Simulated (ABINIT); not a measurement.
Run report: TiMo, geometry relaxation (part 4 of 4)

TiMo (Cmmm, 2 atoms in the cell); Kohn-Sham DFT of a periodic cell, PBEsol, PseudoDojo NC SR PBEsol v0.4.1 standard, no spin polarisation (ABINIT 10.8.3); cutoff 1142.88 eV, 8×8×4 k-mesh, fermi-dirac of 0.05 eV. The structure derives from a Materials Project entry.

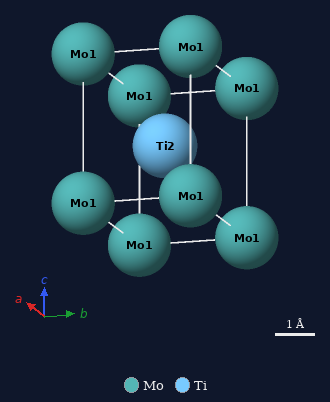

**Figure 1.** The geometry at step 5 of the log (spheres-only view of the cell of the calculation, seen at an oblique angle; atoms are numbered from 1 in the order of the input).

### Output, continued
```
     iter   Etot(hartree)      deltaE(h)  residm     vres2
 ETOT  1  -129.58489764124    -1.296E+02 8.700E-05 3.661E-03
 ETOT  2  -129.58489798147    -3.402E-07 9.037E-05 2.346E-03
 ETOT  3  -129.58489723875     7.427E-07 1.122E-05 1.139E-02
 ETOT  4  -129.58489818866    -9.499E-07 9.450E-05 3.304E-06
 ETOT  5  -129.58489819005    -1.394E-09 1.131E-05 2.510E-06
 ETOT  6  -129.58489819021    -1.568E-10 9.583E-05 1.821E-06
 ETOT  7  -129.58489819035    -1.421E-10 1.117E-05 2.963E-07
 ETOT  8  -129.58489819038    -2.686E-11 9.627E-05 2.258E-08
 ETOT  9  -129.58489819038    -3.240E-12 1.096E-05 3.879E-11
 ETOT 10  -129.58489819038     8.527E-14 9.580E-05 6.463E-11
 ETOT 11  -129.58489819038     2.302E-12 1.069E-05 1.782E-11
 ETOT 12  -129.58489819038    -9.948E-13 9.451E-05 2.922E-12
 ETOT 13  -129.58489819038     1.762E-12 1.035E-05 7.448E-13

 At SCF step   13       vres2   =  7.45E-13 < tolvrs=  1.00E-12 =>converged.

 Cartesian components of stress tensor (hartree/bohr^3)
  sigma(1 1)=  3.12648569E-07  sigma(3 2)=  0.00000000E+00
  sigma(2 2)=  3.65179209E-07  sigma(3 1)=  0.00000000E+00
  sigma(3 3)= -8.95461271E-08  sigma(2 1)=  0.00000000E+00

--- !ResultsGS
iteration_state: {dtset: 1, itime: 9, icycle: 1, }
comment   : Summary of ground state results
lattice_vectors:
- [  2.9289232,  -4.3725098,   0.0000000, ]
- [  2.9289232,   4.3725098,   0.0000000, ]
- [  0.0000000,   0.0000000,   8.1090941, ]
lattice_lengths: [   5.26284,    5.26284,    8.10909, ]
lattice_angles: [ 90.000,  90.000, 112.368, ] # degrees, (23, 13, 12)
lattice_volume:   2.0770221E+02
convergence: {deltae:  1.762E-12, res2:  7.448E-13, residm:  1.035E-05, diffor: null, }
etotal    :  -1.29584898E+02
entropy   :   0.00000000E+00
fermie    :   5.12981419E-01
cartesian_stress_tensor: # hartree/bohr^3
- [  3.12648569E-07,   0.00000000E+00,   0.00000000E+00, ]
- [  0.00000000E+00,   3.65179209E-07,   0.00000000E+00, ]
- [  0.00000000E+00,   0.00000000E+00,  -8.95461271E-08, ]
pressure_GPa:  -5.7693E-03
xred      :
- [  0.0000E+00,   0.0000E+00,   0.0000E+00, Mo]
- [  5.0000E-01,   5.0000E-01,   5.0000E-01, Ti]
cartesian_forces: # hartree/bohr
- [ -0.00000000E+00,  -0.00000000E+00,  -0.00000000E+00, ]
- [ -0.00000000E+00,  -0.00000000E+00,  -0.00000000E+00, ]
force_length_stats: {min:   0.00000000E+00, max:   0.00000000E+00, mean:   0.00000000E+00, }
...

 Integrated electronic density in atomic spheres:
 ------------------------------------------------
 Atom  Sphere_radius  Integrated_density
    1        2.00000         10.57366426
    2        2.00000          9.59782987

---OUTPUT-----------------------------------------------------------------------

 Cartesian coordinates (xcart) [bohr]
  0.00000000000000E+00  0.00000000000000E+00  0.00000000000000E+00
  2.92892318113364E+00  0.00000000000000E+00  4.05454705862783E+00
 Reduced coordinates (xred)
  0.00000000000000E+00  0.00000000000000E+00  0.00000000000000E+00
  5.00000000000000E-01  5.00000000000000E-01  5.00000000000000E-01
 Cartesian forces (fcart) [Ha/bohr]; max,rms= 0.00000E+00 0.00000E+00 (free atoms)
 -0.00000000000000E+00 -0.00000000000000E+00 -0.00000000000000E+00
 -0.00000000000000E+00 -0.00000000000000E+00 -0.00000000000000E+00
 Gradient of E wrt nuclear positions in reduced coordinates (gred)
 -0.00000000000000E+00  0.00000000000000E+00  0.00000000000000E+00
 -0.00000000000000E+00  0.00000000000000E+00  0.00000000000000E+00
 Scale of Primitive Cell (acell) [bohr]
  5.26283507039260E+00  5.26283507039260E+00  8.10909411725567E+00
 Real space primitive translations (rprimd) [bohr]
  2.92892318113364E+00 -4.37250980298184E+00  0.00000000000000E+00
  2.92892318113364E+00  4.37250980298184E+00  0.00000000000000E+00
  0.00000000000000E+00  0.00000000000000E+00  8.10909411725567E+00
 Unitary Cell Volume (ucvol) [Bohr^3]=  2.07702206298577E+02
 Angles (23,13,12)= [degrees]
  9.00000000000000E+01  9.00000000000000E+01  1.12367739100422E+02
 Lengths [Bohr]
  5.26283507039260E+00  5.26283507039260E+00  8.10909411725567E+00
 Stress tensor in cartesian coordinates (strten) [Ha/bohr^3]
  3.12648568853713E-07  0.00000000000000E+00  0.00000000000000E+00
  0.00000000000000E+00  3.65179208688254E-07  0.00000000000000E+00
  0.00000000000000E+00  0.00000000000000E+00 -8.95461271174791E-08
 Total energy (etotal) [Ha]= -1.29584898190377E+02

 Difference of energy with previous step (new-old):
           Absolute (Ha)=-4.94053E-08
           Relative     =-3.81258E-10

--- Iteration: (10/50) Internal Cycle: (1/1)
--------------------------------------------------------------------------------

---SELF-CONSISTENT-FIELD CONVERGENCE--------------------------------------------

--- !BeginCycle
iteration_state: {dtset: 1, itime: 10, icycle: 1, }
solver: {iscf: 7, nstep: 80, nline: 4, wfoptalg: 0, }
tolerances: {tolvrs: 1.00E-12, }
...

     iter   Etot(hartree)      deltaE(h)  residm     vres2
 ETOT  1  -129.58489812795    -1.296E+02 9.912E-06 5.290E-04
 ETOT  2  -129.58489814875    -2.080E-08 9.625E-06 5.604E-04
 ETOT  3  -129.58489805155     9.720E-08 9.346E-05 1.697E-03
 ETOT  4  -129.58489819403    -1.425E-07 9.080E-06 2.512E-07
 ETOT  5  -129.58489819422    -1.903E-10 8.929E-05 1.605E-07
 ETOT  6  -129.58489819423    -1.273E-11 8.573E-06 1.861E-07
 ETOT  7  -129.58489819424    -1.381E-11 8.483E-05 2.895E-08
 ETOT  8  -129.58489819425    -2.132E-12 8.039E-06 3.499E-11
 ETOT  9  -129.58489819425    -1.450E-12 8.005E-05 1.410E-10
 ETOT 10  -129.58489819425     1.023E-12 7.513E-06 2.087E-12
 ETOT 11  -129.58489819425    -1.279E-12 7.512E-05 2.580E-13

 At SCF step   11       vres2   =  2.58E-13 < tolvrs=  1.00E-12 =>converged.

 Cartesian components of stress tensor (hartree/bohr^3)
  sigma(1 1)=  4.97612340E-08  sigma(3 2)=  0.00000000E+00
  sigma(2 2)=  5.94645569E-09  sigma(3 1)=  0.00000000E+00
  sigma(3 3)= -1.88659423E-09  sigma(2 1)=  0.00000000E+00

--- !ResultsGS
iteration_state: {dtset: 1, itime: 10, icycle: 1, }
comment   : Summary of ground state results
lattice_vectors:
- [  2.9288154,  -4.3722789,   0.0000000, ]
- [  2.9288154,   4.3722789,   0.0000000, ]
- [  0.0000000,   0.0000000,   8.1096101, ]
lattice_lengths: [   5.26258,    5.26258,    8.10961, ]
lattice_angles: [ 90.000,  90.000, 112.367, ] # degrees, (23, 13, 12)
lattice_volume:   2.0769681E+02
convergence: {deltae: -1.279E-12, res2:  2.580E-13, residm:  7.512E-05, diffor: null, }
etotal    :  -1.29584898E+02
entropy   :   0.00000000E+00
fermie    :   5.12998676E-01
cartesian_stress_tensor: # hartree/bohr^3
- [  4.97612340E-08,   0.00000000E+00,   0.00000000E+00, ]
- [  0.00000000E+00,   5.94645569E-09,   0.00000000E+00, ]
- [  0.00000000E+00,   0.00000000E+00,  -1.88659423E-09, ]
pressure_GPa:  -5.2782E-04
xred      :
- [  0.0000E+00,   0.0000E+00,   0.0000E+00, Mo]
- [  5.0000E-01,   5.0000E-01,   5.0000E-01, Ti]
cartesian_forces: # hartree/bohr
- [ -0.00000000E+00,  -0.00000000E+00,  -0.00000000E+00, ]
- [ -0.00000000E+00,  -0.00000000E+00,  -0.00000000E+00, ]
force_length_stats: {min:   0.00000000E+00, max:   0.00000000E+00, mean:   0.00000000E+00, }
...

 Integrated electronic density in atomic spheres:
 ------------------------------------------------
 Atom  Sphere_radius  Integrated_density
    1        2.00000         10.57360467
    2        2.00000          9.59779703

---OUTPUT-----------------------------------------------------------------------

 Cartesian coordinates (xcart) [bohr]
  0.00000000000000E+00  0.00000000000000E+00  0.00000000000000E+00
  2.92881537723604E+00 -4.44089209850063E-16  4.05480506358302E+00
 Reduced coordinates (xred)
  0.00000000000000E+00  0.00000000000000E+00  0.00000000000000E+00
  5.00000000000000E-01  5.00000000000000E-01  5.00000000000000E-01
 Cartesian forces (fcart) [Ha/bohr]; max,rms= 0.00000E+00 0.00000E+00 (free atoms)
 -0.00000000000000E+00 -0.00000000000000E+00 -0.00000000000000E+00
 -0.00000000000000E+00 -0.00000000000000E+00 -0.00000000000000E+00
 Gradient of E wrt nuclear positions in reduced coordinates (gred)
 -0.00000000000000E+00  0.00000000000000E+00  0.00000000000000E+00
 -0.00000000000000E+00  0.00000000000000E+00  0.00000000000000E+00
 Scale of Primitive Cell (acell) [bohr]
  5.26258323032744E+00  5.26258323032744E+00  8.10961012716604E+00
 Real space primitive translations (rprimd) [bohr]
  2.92881537723604E+00 -4.37227889574640E+00  0.00000000000000E+00
  2.92881537723604E+00  4.37227889574640E+00  0.00000000000000E+00
  0.00000000000000E+00  0.00000000000000E+00  8.10961012716604E+00
 Unitary Cell Volume (ucvol) [Bohr^3]=  2.07696808991477E+02
 Angles (23,13,12)= [degrees]
  9.00000000000000E+01  9.00000000000000E+01  1.12366891185943E+02
 Lengths [Bohr]
  5.26258323032744E+00  5.26258323032744E+00  8.10961012716604E+00
 Stress tensor in cartesian coordinates (strten) [Ha/bohr^3]
  4.97612339910025E-08  0.00000000000000E+00  0.00000000000000E+00
  0.00000000000000E+00  5.94645568549601E-09  0.00000000000000E+00
  0.00000000000000E+00  0.00000000000000E+00 -1.88659423153159E-09
 Total energy (etotal) [Ha]= -1.29584898194249E+02

 Difference of energy with previous step (new-old):
           Absolute (Ha)=-3.87112E-09
           Relative     =-2.98733E-11

 At Broyd/MD step  10, gradients are converged :
  max grad (force/stress) = 4.9761E-06 < tolmxf= 2.0000E-05 ha/bohr (free atoms)

================================================================================

 ----iterations are completed or convergence reached----

 Mean square residual over all n,k,spin=   12.071E-08; max=  75.120E-06
 reduced coordinates (array xred) for    2 atoms
       0.000000000000      0.000000000000      0.000000000000
       0.500000000000      0.500000000000      0.500000000000
 rms dE/dt=  0.0000E+00; max dE/dt=  0.0000E+00; dE/dt below (all hartree)
    1       0.000000000000      0.000000000000      0.000000000000
    2       0.000000000000      0.000000000000      0.000000000000

 cartesian coordinates (angstrom) at end:
    1      0.00000000000000     0.00000000000000     0.00000000000000
    2      1.54986235152414    -0.00000000000000     2.14571043284655

 cartesian forces (hartree/bohr) at end:
    1     -0.00000000000000    -0.00000000000000    -0.00000000000000
    2     -0.00000000000000    -0.00000000000000    -0.00000000000000
 frms,max,avg= 0.0000000E+00 0.0000000E+00   0.000E+00  0.000E+00  0.000E+00 h/b

 cartesian forces (eV/Angstrom) at end:
    1     -0.00000000000000    -0.00000000000000    -0.00000000000000
    2     -0.00000000000000    -0.00000000000000    -0.00000000000000
 frms,max,avg= 0.0000000E+00 0.0000000E+00   0.000E+00  0.000E+00  0.000E+00 e/A
 length scales=  5.262583230327  5.262583230327  8.109610127166 bohr
              =  2.784839114080  2.784839114080  4.291420865693 angstroms
 Fermi (or HOMO) energy (hartree) =   0.51300   Average Vxc (hartree)=  -0.48034
 Eigenvalues (hartree) for nkpt=  63  k points:
 kpt#   1, nband= 17, wtk=  0.00391, kpt=  0.0000  0.0000  0.0000 (reduced coord)
  -1.70145   -1.54465   -0.75816   -0.73670   -0.72961   -0.66790   -0.66661   -0.66378
   0.27740    0.36799    0.44828    0.50494    0.51146    0.55125    0.59918    0.60499
   0.60657
      occupation numbers for kpt#   1
   2.00000    2.00000    2.00000    2.00000    2.00000    2.00000    2.00000    2.00000
   2.00000    2.00000    2.00000    1.97545    1.39615    0.00000    0.00000    0.00000
   0.00000
 prteigrs : prtvol=0 or 1, do not print more k-points.

--- !EnergyTerms
iteration_state     : {dtset: 1, itime: 10, icycle: 1, }
comment             : Components of total free energy in Hartree
kinetic             :  4.58676745583154E+01
hartree             :  2.02250419953129E+01
xc                  : -1.89450018880068E+01
Ewald energy        : -1.04059972677756E+02
psp_core            :  3.84549159648348E+00
local_psp           : -8.55284691527904E+01
non_local_psp       :  9.01093070548483E+00
internal            : -1.29584304862957E+02
'-kT*entropy'       : -5.93331291908093E-04
total_energy        : -1.29584898194249E+02
total_energy_eV     : -3.52618471640982E+03
band_energy         : -1.06334140796339E+01
...

 Cartesian components of stress tensor (hartree/bohr^3)
  sigma(1 1)=  4.97612340E-08  sigma(3 2)=  0.00000000E+00
  sigma(2 2)=  5.94645569E-09  sigma(3 1)=  0.00000000E+00
  sigma(3 3)= -1.88659423E-09  sigma(2 1)=  0.00000000E+00

-Cartesian components of stress tensor (GPa)         [Pressure= -5.2782E-04 GPa]
- sigma(1 1)=  1.46402605E-03  sigma(3 2)=  0.00000000E+00
- sigma(2 2)=  1.74950766E-04  sigma(3 1)=  0.00000000E+00
- sigma(3 3)= -5.55055186E-05  sigma(2 1)=  0.00000000E+00

== END DATASET(S) ==============================================================
================================================================================

 -outvars: echo values of variables after computation  --------
            acell      5.2625832303E+00  5.2625832303E+00  8.1096101272E+00 Bohr
           etotal     -1.2958489819E+02
            fcart     -0.0000000000E+00 -0.0000000000E+00 -0.0000000000E+00
                      -0.0000000000E+00 -0.0000000000E+00 -0.0000000000E+00
            rprim      5.5653568771E-01 -8.3082370471E-01  0.0000000000E+00
                       5.5653568771E-01  8.3082370471E-01  0.0000000000E+00
                       0.0000000000E+00  0.0000000000E+00  1.0000000000E+00
           strten      4.9761233991E-08  5.9464556855E-09 -1.8865942315E-09
                       0.0000000000E+00  0.0000000000E+00  0.0000000000E+00
           xangst      0.0000000000E+00  0.0000000000E+00  0.0000000000E+00
                       1.5498623515E+00 -2.3500188930E-16  2.1457104328E+00
             xred      0.0000000000E+00  0.0000000000E+00  0.0000000000E+00
                       5.0000000000E-01  5.0000000000E-01  5.0000000000E-01
 Calculation completed.
```

### Trajectory as extended XYZ (Å, eV, eV/Å), 10 frames, from step=0 to step=9
```
2
Lattice="1.5936 -2.3604 0.0000 1.5936 2.3604 0.0000 0.0000 0.0000 4.2507" Properties=species:S:1:pos:R:3:forces:R:3 step=0 energy=-3526.15191
Mo    0.0000    0.0000    0.0000    0.0000   0.0000   0.0000
Ti    1.5936    0.0000    2.1254    0.0000   0.0000   0.0000
2
Lattice="1.5806 -2.3428 0.0000 1.5806 2.3428 0.0000 0.0000 0.0000 4.2305" Properties=species:S:1:pos:R:3:forces:R:3 step=1 energy=-3526.17322
Mo    0.0000    0.0000    0.0000    0.0000   0.0000   0.0000
Ti    1.5806    0.0000    2.1152    0.0000   0.0000   0.0000
2
Lattice="1.5659 -2.3245 0.0000 1.5659 2.3245 0.0000 0.0000 0.0000 4.2189" Properties=species:S:1:pos:R:3:forces:R:3 step=2 energy=-3526.18080
Mo    0.0000    0.0000    0.0000    0.0000   0.0000   0.0000
Ti    1.5659    0.0000    2.1095    0.0000   0.0000   0.0000
2
Lattice="1.5638 -2.3233 0.0000 1.5638 2.3233 0.0000 0.0000 0.0000 4.2263" Properties=species:S:1:pos:R:3:forces:R:3 step=3 energy=-3526.18160
Mo    0.0000    0.0000    0.0000    0.0000   0.0000   0.0000
Ti    1.5638    0.0000    2.1132    0.0000   0.0000   0.0000
2
Lattice="1.5510 -2.3172 0.0000 1.5510 2.3172 0.0000 0.0000 0.0000 4.2794" Properties=species:S:1:pos:R:3:forces:R:3 step=4 energy=-3526.18460
Mo    0.0000    0.0000    0.0000    0.0000   0.0000   0.0000
Ti    1.5510    0.0000    2.1397    0.0000   0.0000   0.0000
2
Lattice="1.5486 -2.3156 0.0000 1.5486 2.3156 0.0000 0.0000 0.0000 4.2908" Properties=species:S:1:pos:R:3:forces:R:3 step=5 energy=-3526.18470
Mo    0.0000    0.0000    0.0000    0.0000   0.0000   0.0000
Ti    1.5486    0.0000    2.1454    0.0000   0.0000   0.0000
2
Lattice="1.5490 -2.3155 0.0000 1.5490 2.3155 0.0000 0.0000 0.0000 4.2904" Properties=species:S:1:pos:R:3:forces:R:3 step=6 energy=-3526.18470
Mo    0.0000    0.0000    0.0000    0.0000   0.0000   0.0000
Ti    1.5490    0.0000    2.1452    0.0000   0.0000   0.0000
2
Lattice="1.5499 -2.3143 0.0000 1.5499 2.3143 0.0000 0.0000 0.0000 4.2905" Properties=species:S:1:pos:R:3:forces:R:3 step=7 energy=-3526.18471
Mo    0.0000    0.0000    0.0000    0.0000   0.0000   0.0000
Ti    1.5499    0.0000    2.1453    0.0000   0.0000   0.0000
2
Lattice="1.5499 -2.3138 0.0000 1.5499 2.3138 0.0000 0.0000 0.0000 4.2911" Properties=species:S:1:pos:R:3:forces:R:3 step=8 energy=-3526.18472
Mo    0.0000    0.0000    0.0000    0.0000   0.0000   0.0000
Ti    1.5499    0.0000    2.1456    0.0000   0.0000   0.0000
2
Lattice="1.5499 -2.3137 0.0000 1.5499 2.3137 0.0000 0.0000 0.0000 4.2914" Properties=species:S:1:pos:R:3:forces:R:3 step=9 energy=-3526.18472
Mo    0.0000    0.0000    0.0000    0.0000   0.0000   0.0000
Ti    1.5499    0.0000    2.1457    0.0000   0.0000   0.0000
```

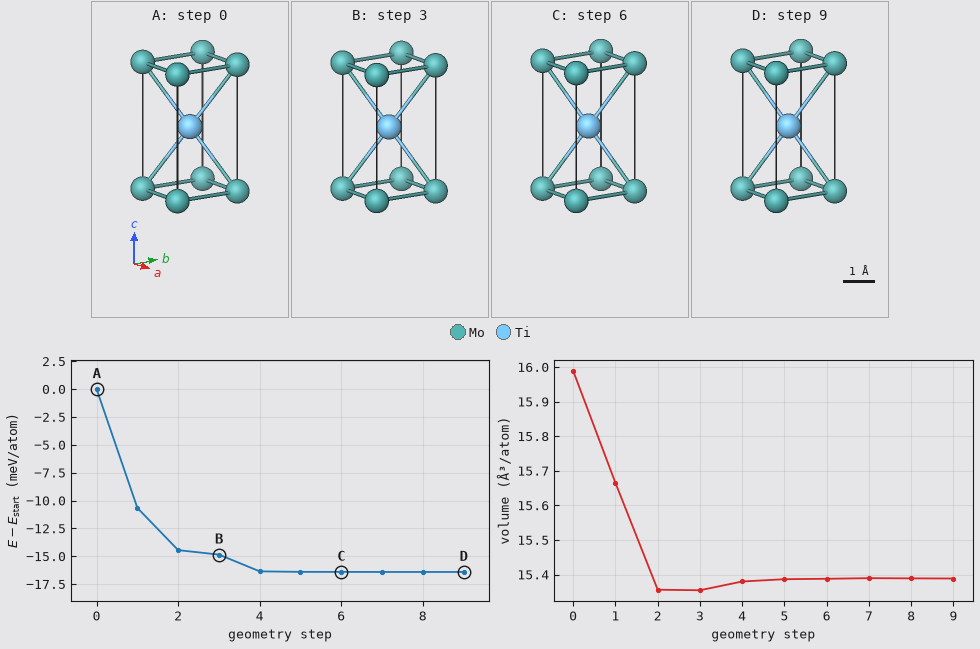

**Figure 2.** Frames of the relaxation (ball-and-stick view of the cell of the calculation, seen slightly off an axis) above the curves, on which the letters mark them (steps are counted from 0).

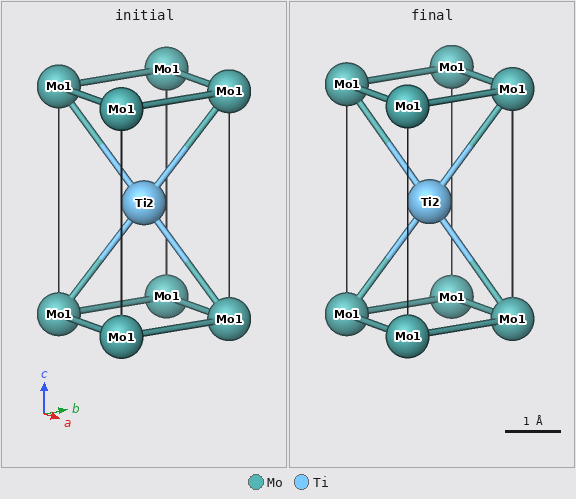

**Figure 3.** Before (left) and after (right) the relaxation, at one scale (ball-and-stick view of the cell of the calculation, seen slightly off an axis). After 9 geometry steps the energy has fallen by 16.4 meV per atom. All forces vanish by symmetry, so only the cell relaxes. The atoms keep their places relative to the cell (all moves are under 0.005 Å). The drawn cell changes as follows: a = b 2.848 → 2.785 Å (−2.2 %), c 4.251 → 4.291 Å (+1.0 %), γ 112.0° → 112.4°; the volume changes by −3.8 %. Among the contacts that change: Ti2–Ti2 2.848 → 2.785 Å, Mo1–Mo1 2.848 → 2.785 Å, Mo1–Ti2 2.656 → 2.647 Å. The space group stays Cmmm (No. 65). (Atoms are counted from 1 in the order of the input.)

The run was set up as follows.

### The input
```
pp_dirpath "./"
pseudos "Mo.upf, Ti.upf"

acell 3*1.0 Angstrom
rprim
     1.5935720000    -2.3604228448     0.0000000000
     1.5935720000     2.3604228448     0.0000000000
     0.0000000000     0.0000000000     4.2507215034
ntypat 2
znucl 42 22
natom 2
typat 1 2
chkprim 0
chksymtnons 0
tolsym 1.0e-6
xred
            0.0            0.0            0.0
            1/2            1/2            1/2

ecut 42.0
ecutsm 0.5

kptopt 1
ngkpt 8 8 4
nshiftk 1
shiftk 0.0 0.0 0.0

ixc -116133

nband 17
occopt 3
tsmear 0.05 eV

nstep 80
tolvrs 1.0e-12

iomode 3
prteig 0
prtebands 0
prtwf 0
prtden 0

ionmov 2
optcell 2
ntime 50
tolmxf 2.0e-5
dilatmx 1.08
```

Run as:
```bash
mpirun --bind-to none -np 4 abinit run.abi > log 2>&1
```

### Results in brief

| quantity | value |
| --- | --- |
| outcome | converged |
| space group (tolerance 0.01 Å) | Cmmm (65) |
| electrons treated | 26 |
| free energy | −3526.1847 eV |
| Fermi energy | 13.959 eV |
| gap on the k-point mesh | none (metallic) |
| pressure | 0.00 GPa |
| final volume | 30.78 Å³ |
| largest force (length of the vector) at the end | under 0.001 eV/Å |
| final cell | a = 2.785 Å, b = 2.785 Å, c = 4.291 Å, α = 90.00°, β = 90.00°, γ = 112.37° |
| hardware | 4 threads of Arm Neoverse V1, 24 GiB of memory available, shared host |
| wall time | 7.6 min (CPU time 30 min) |
| peak memory | 0.36 GiB |
